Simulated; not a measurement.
Run report: Ni₂Si, single-point calculation

- system: Ni₂Si (P6₃mc, 6 atoms in the cell)
- method: DFT r2SCAN, scalar-relativistic, plane waves, PAW, no spin polarisation

The structure derives from an entry of the Crystallography Open Database. It belongs to a series of runs on one base structure; here: all Ni atoms moved -0.050 Å, as atom 3 towards its neighbour atom 4 (Ni) at 2.463 A. Figures and captions count atoms from 1; the log counts them from 0 in places.

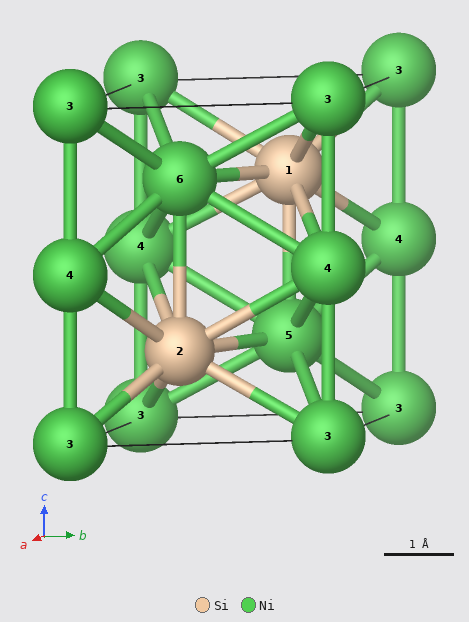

The input geometry (ball-and-stick view of the cell of the calculation, seen slightly off an axis; atoms are numbered from 1 in the order of the input).

Summary

```csv
quantity,value
outcome,converged
space group (tolerance 0.01 Å),P6₃mc (186)
electrons treated,80
free energy,−24662.1800 eV
Fermi energy,17.562 eV
gap on the k-point mesh,none (metallic)
pressure,0.17 GPa
largest force (length of the vector),0.133 eV/Å
hardware,"1 thread of Intel Xeon (Sapphire Rapids), 32 GiB of memory available, shared host"
wall time,76 s
peak memory,0.66 GiB
```

The run has no spin polarisation, so a magnetic state may lie lower.

Input file
```yaml
crystal:
  lattice:
    - [3.8695455032, 0.0, 0.0]
    - [-1.9347727516, 3.3511247069, 0.0]
    - [0.0, 0.0, 4.9268111355]
  atoms:
    - { symbol: Si, position: [0.3333333333, 0.6666666667, 0.75] }
    - { symbol: Si, position: [0.6666666667, 0.3333333333, 0.25] }
    - { symbol: Ni, position: [0.0, 0.0, 0.0101485522] }
    - { symbol: Ni, position: [0.0, 0.0, 0.5101485522] }
    - { symbol: Ni, position: [0.3333333333, 0.6666666667, 0.2601485522] }
    - { symbol: Ni, position: [0.6666666667, 0.3333333333, 0.7601485522] }
basis:
  ecutwfc: 500
kpoints:
  mp_grid: { grid: [12, 12, 10] }
hamiltonian:
  xc: r2scan
scf:
  occupations: { method: gaussian, width: 0.15 }
output:
  forces: true
  stress: true
  eigenvalues: true
  write_density: true
  write_potential: true
  elf: true
  volumetric_format: npy
```

Command:
```bash
dft run input.yaml --threads 1 --pin off --max-ram 2560MiB --backend cpu --events-out ev --progress --plain --runs-dir out
```

The program's output
```
Engine: dft, x86_64-unknown-linux-gnu
Pseudopotentials: kind: paw
Pseudopotential: Si, paw, valence charge 4, recommended cutoff 500 eV (meta_gga), Si.paw
Pseudopotential: Ni, paw, valence charge 18, recommended cutoff 500 eV (meta_gga), Ni.paw
Functional definition: r2SCAN
  parameter k0 = 0.174
  parameter k1 = 0.065
  parameter a1 = 4.9479
  exchange = r2scan_x(k0 = k0, k1 = k1, a1 = a1)
  correlation = r2scan_c
Crystal: 6 atoms, lattice volume = 63.888 Å³
Basis set: ecut = 500 eV, 1595 PW (Γ), exchange–correlation on 120×120×144 points (64 copies of the dense FFT grid, shifted against one another)
Bands: 48, of which v1, the nominal top of the filled ones, is band 40 counted from 1 (39 counted from 0)
Symmetry: 12 space group operations
Space group: P63mc (ITA 186), of the structure as read, at distance tolerance 4.0e-5 Å
k-points: 114 of 1440 (time reversal used)
Non-local potential: Si, projectors of the file, l = 0: 2, l = 1: 2, l = 2: 2
Non-local potential: Ni, projectors of the file, l = 0: 3, l = 1: 2, l = 2: 3, l = 3: 1
PAW form: soft (Blöchl's): semilocal exchange-correlation on the pseudo side does not see the compensation charge
PAW frozen core: Si, regenerated for the run's functional (the file was generated under x = pbe(κ = 0.804, μ = 0.2195149727645171), c = pbe(β = 0.06672455060314922))
PAW frozen core: Ni, regenerated for the run's functional (the file was generated under x = pbe(κ = 0.804, μ = 0.2195149727645171), c = pbe(β = 0.06672455060314922))
PAW one-centre angular grid: Si, 302 points (default); XC on 160 Gauss nodes
PAW one-centre angular grid: Ni, 590 points (default); XC on 160 Gauss nodes
Initial density: superposition of atomic densities (neutral atoms: chi_scale 0, normalization atom), corrected by the library's trained network
Initial wavefunctions: pseudopotential atomic-orbital guess
Functional: x = r2scan, c = r2scan; τ floored in thin density (d = 2e-4 eV/Å³)
SCF iter   1: F=—  HF=-24661.972616 eV  |F-HF|=—  |Δ(HF+E_count)|=         —  Δρ=3.09e-2  dr2=4.90e-1  dr2_τ=2.12e-1  ethr=1.77e-3  ⟨swp⟩=5.6  Hψ=20186  notcnv=0  defer=3
preconditioner: auto → Kerker (q_TF=auto, 2.833 Å⁻¹)  [metal: Δε(μ)=0.025 eV  Ē_g=7.844 eV  σ=0.150 eV  W_gap=0.09  n_scr=22 (ndim 8)  ℏωp=32.2 eV  f_vac=0.000  D(μ)=3.20/eV (n_scr^D=22)]
SCF iter   2: F=—  HF=-24662.216007 eV  |F-HF|=—  |Δ(HF+E_count)|=   2.43e-1  Δρ=2.40e-2  dr2=2.42e-1  dr2_τ=3.46e-3  ethr=6.13e-4  ⟨swp⟩=2.3  Hψ=10033  notcnv=0  defer=244
SCF iter   3: F=—  HF=-24662.199928 eV  |F-HF|=—  |Δ(HF+E_count)|=   1.61e-2  Δρ=2.10e-2  dr2=2.18e-1  dr2_τ=7.24e-4  ethr=3.03e-4  ⟨swp⟩=2.0  Hψ=7957  notcnv=0  defer=244
SCF iter   4: F=—  HF=-24662.185220 eV  |F-HF|=—  |Δ(HF+E_count)|=   1.47e-2  Δρ=8.35e-3  dr2=3.85e-2  dr2_τ=2.27e-4  ethr=2.72e-4  ⟨swp⟩=2.0  Hψ=6465  notcnv=0  defer=244
SCF iter   5: F=—  HF=-24662.179723 eV  |F-HF|=—  |Δ(HF+E_count)|=   5.50e-3  Δρ=1.68e-3  dr2=1.50e-3  dr2_τ=3.59e-5  ethr=4.81e-5  ⟨swp⟩=2.0  Hψ=8073  notcnv=0  defer=244
SCF iter   6: F=—  HF=-24662.180043 eV  |F-HF|=—  |Δ(HF+E_count)|=   3.20e-4  Δρ=8.48e-4  dr2=2.95e-4  dr2_τ=4.31e-6  ethr=1.88e-6  ⟨swp⟩=2.0  Hψ=9353  notcnv=0  defer=244
SCF iter   7: F=—  HF=-24662.180045 eV  |F-HF|=—  |Δ(HF+E_count)|=   2.05e-6  Δρ=5.49e-4  dr2=1.39e-4  dr2_τ=8.87e-7  ethr=3.69e-7  ⟨swp⟩=2.0  Hψ=8034  notcnv=0  defer=244
SCF iter   8: F=—  HF=-24662.180035 eV  |F-HF|=—  |Δ(HF+E_count)|=   9.89e-6  Δρ=9.05e-5  dr2=3.61e-6  dr2_τ=2.88e-8  ethr=1.74e-7  ⟨swp⟩=1.7  Hψ=6922  notcnv=0  defer=244
SCF iter   9: F=—  HF=-24662.180047 eV  |F-HF|=—  |Δ(HF+E_count)|=   1.18e-5  Δρ=2.82e-5  dr2=2.64e-7  dr2_τ=2.65e-9  ethr=4.52e-9  ⟨swp⟩=1.9  Hψ=6704  notcnv=0  defer=244
SCF iter  10: F=—  HF=-24662.180047 eV  |F-HF|=—  |Δ(HF+E_count)|=   2.47e-8  Δρ=1.95e-5  dr2=1.80e-7  dr2_τ=7.36e-10  ethr=1.25e-10  ⟨swp⟩=14.4  Hψ=46553  notcnv=0
SCF iter  11: F=—  HF=-24662.180047 eV  |F-HF|=—  |Δ(HF+E_count)|=  2.80e-10  Δρ=1.59e-5  dr2=1.18e-7  dr2_τ=3.30e-10  ethr=2.26e-10  ⟨swp⟩=2.1  Hψ=6293  notcnv=0
SCF iter  12: F=-24662.180047 eV  HF=-24662.180047 eV  |F-HF|=1.14e-8  |Δ(HF+E_count)|=   1.39e-8  Δρ=4.85e-6  dr2=1.21e-8  dr2_τ=1.07e-10  ethr=1.25e-10  ⟨swp⟩=7.6  Hψ=35322  notcnv=0
SCF 1 converged in 12 iterations: F = -24662.180047 eV  dr2 = 1.21e-8
  greatest PAW one-centre occupation: 1.001 electrons in one spin orbital (limit 2), on the Ni atom at site 2 (counted from 0), in its partial waves of l = 1
```

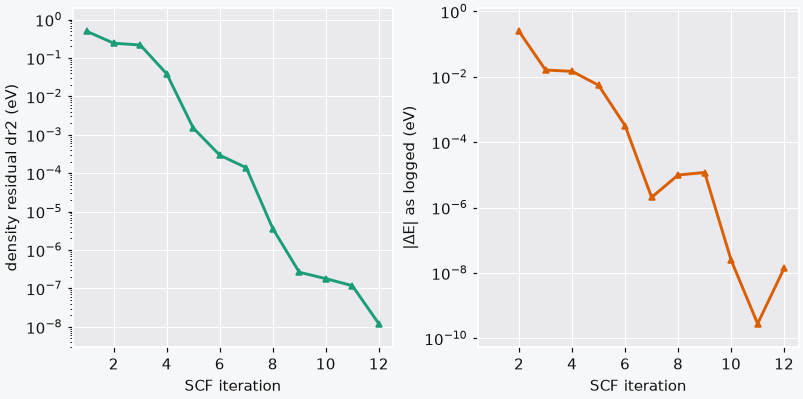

Convergence of the self-consistent field: density residual dr2 and size of the energy change against the SCF iteration. The residual falls at every step.

```
SCF converged after 12 iterations
Free energy (F): -24662.180047 eV
Harris-Foulkes:  -24662.180047 eV  (|F-HF|=1.14e-8)
Internal energy: -24662.141660 eV  (E = F + TS)
E sigma→0 (E₀):  -24662.160853 eV
Entropy (-TS):   -0.038387 eV (-6.398 meV/atom)
Fermi energy:    17.561712 eV
--- Per-component energies (eV) ---
  E_band       = -1206.314160
  E_kinetic    = 1230.353083
  E_local      = -15827.821768  (includes V_loc(G=0)·N_el)
  E_nonlocal   = 2617.532191
  E_hartree    = 6789.993600
  E_xc         = -424.715517
  E_vxc        = -578.781695  (∫ρ·V_xc dr)
  E_paw        = -7626.382111  (= ΣΔE_a)
  E_vpaw       = -2267.640116  (= ΣTr[D̂ρ^β])
  E_aug_tail   = 0.000891  (compensation charges beyond the density's cutoff)
  E_vtau       = 40.046639  (kinetic-family band-sum trace: ∫τ·v_τ [+ j·A + Jᵃ·Aᵃ] dr)
  E_ewald      = -11419.748889
  E_core_change = -1.353140  (= ΣΔE_core)
  E_smearing   = -0.038387  (= −TS)
  E_closure    = -0.000000  (closes the sum)
  Σ components = -24662.180047   (vs F -24662.180047, Δ=0.00e0)
--- Forces (eV/Å), atoms counted from 1 ---
  atom   1  Si    -0.00000000    -0.00000000     0.13295584
  atom   2  Si     0.00000000     0.00000000     0.13295584
  atom   3  Ni     0.00000000    -0.00000000    -0.07404378
  atom   4  Ni    -0.00000000     0.00000000    -0.07404378
  atom   5  Ni    -0.00000000    -0.00000000    -0.05890953
  atom   6  Ni    -0.00000000     0.00000000    -0.05890953
  max |Σ_I F_I| component: 5.07e-6 eV/Å
--- Stress (GPa, compression-positive) ---
        0.054015       0.000000       0.000000
       -0.000000       0.054015       0.000000
       -0.000000       0.000000       0.395499
  P = ⅓ Tr σ = 0.1678 GPa (1.678 kbar)
--- Band table (eV; the first three rows and the last of 114) ---
  k-point 0: bands = ["-89.6532", "-89.6522", "-89.3899", "-89.3771", "-48.6425", "-48.6425", "-48.6385", "-48.6385", "-48.5139", "-48.5095", "-48.4032", "-48.3090", "-48.3090", "-48.3019", "-48.3019", "-48.2656", "4.1293", "8.9096", "10.6049", "12.1037", "12.1037", "13.3531", "13.3531", "13.4812", "13.5815", "13.5815", "14.1687", "14.1687", "15.4212", "15.4212", "15.6143", "16.1139", "16.1139", "16.1286", "16.1286", "16.2774", "16.9064", "16.9064", "17.6720", "20.4036", "20.4036", "20.5411", "20.5411", "20.6604", "21.1193", "22.1241", "22.1241", "23.7746"]
  k-point 1: bands = ["-89.6532", "-89.6522", "-89.3896", "-89.3774", "-48.6424", "-48.6424", "-48.6386", "-48.6386", "-48.5138", "-48.5096", "-48.3998", "-48.3088", "-48.3088", "-48.3021", "-48.3021", "-48.2690", "4.1938", "8.5389", "10.9335", "12.1174", "12.1174", "13.2181", "13.2181", "13.4922", "13.7014", "13.7014", "14.1670", "14.1670", "15.4615", "15.4615", "15.5925", "16.1143", "16.1143", "16.1244", "16.1244", "16.3024", "16.8734", "16.8734", "17.7751", "20.4728", "20.4728", "20.5583", "20.5583", "20.6595", "21.0155", "22.0377", "22.0377", "23.8777"]
  k-point 2: bands = ["-89.6531", "-89.6523", "-89.3887", "-89.3783", "-48.6421", "-48.6421", "-48.6388", "-48.6388", "-48.5137", "-48.5101", "-48.3899", "-48.3083", "-48.3083", "-48.3026", "-48.3026", "-48.2787", "4.3861", "7.8215", "11.5303", "12.1589", "12.1589", "13.0103", "13.0103", "13.5069", "13.8637", "13.8637", "14.1634", "14.1634", "15.5439", "15.5753", "15.5753", "16.1138", "16.1138", "16.1158", "16.1158", "16.2970", "16.7777", "16.7777", "18.1534", "20.6112", "20.6112", "20.6707", "20.6790", "20.6790", "20.7779", "21.8185", "21.8185", "24.0773"]
  k-point 113: bands = ["-89.6524", "-89.6524", "-89.3838", "-89.3838", "-48.6436", "-48.6436", "-48.6412", "-48.6412", "-48.5153", "-48.5153", "-48.3320", "-48.3320", "-48.3092", "-48.3092", "-48.2988", "-48.2988", "8.2477", "8.2477", "10.4140", "10.4140", "11.2941", "11.2941", "13.4526", "13.4526", "14.2324", "14.2324", "14.5908", "14.5908", "14.9155", "14.9155", "15.1661", "15.1661", "15.8073", "15.8073", "16.1272", "16.1272", "16.2256", "16.2256", "16.3364", "16.3364", "17.3466", "17.3466", "23.3112", "23.3112", "24.2042", "24.2042", "26.0218", "26.0218"]
```

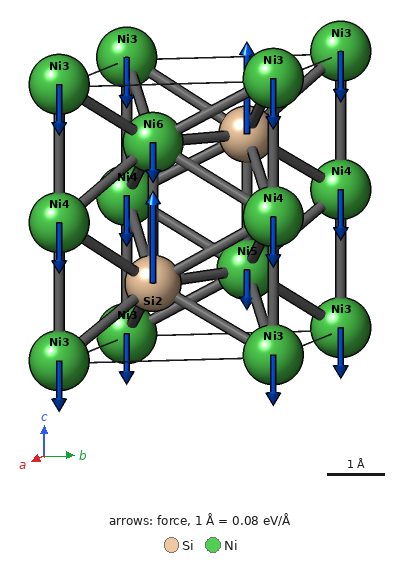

Forces on the atoms as blue arrows (ball-and-stick view of the cell of the calculation, seen slightly off an axis; atoms are numbered from 1 in the order of the input). The largest act on Si1, Si2 (0.13 eV/Å); Ni3, Ni4 (0.07 eV/Å); Ni5, Ni6 (0.06 eV/Å). The geometry is not a stationary point of this energy.

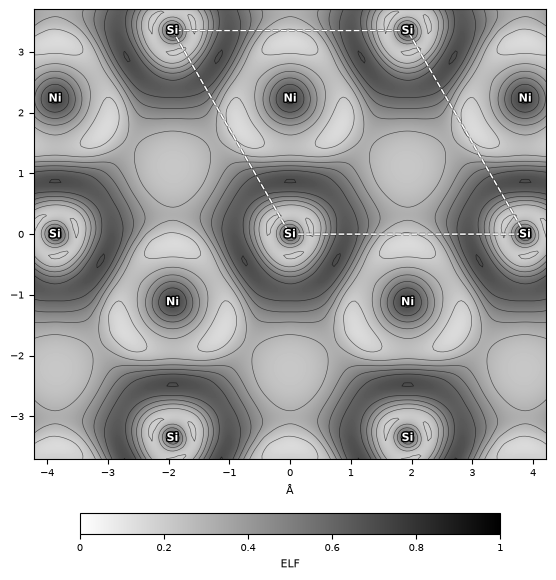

ELF on the (001) plane of the conventional cell. Si–Ni (2.23 Å): the ELF peaks at about 0.70 between the atoms. The strong features right at Ni lie inside the PAW spheres (semicore, d or f shells) and say nothing about bonding. The plotted fields are those of the smooth pseudo-waves, so they aren't physical inside the PAW spheres.
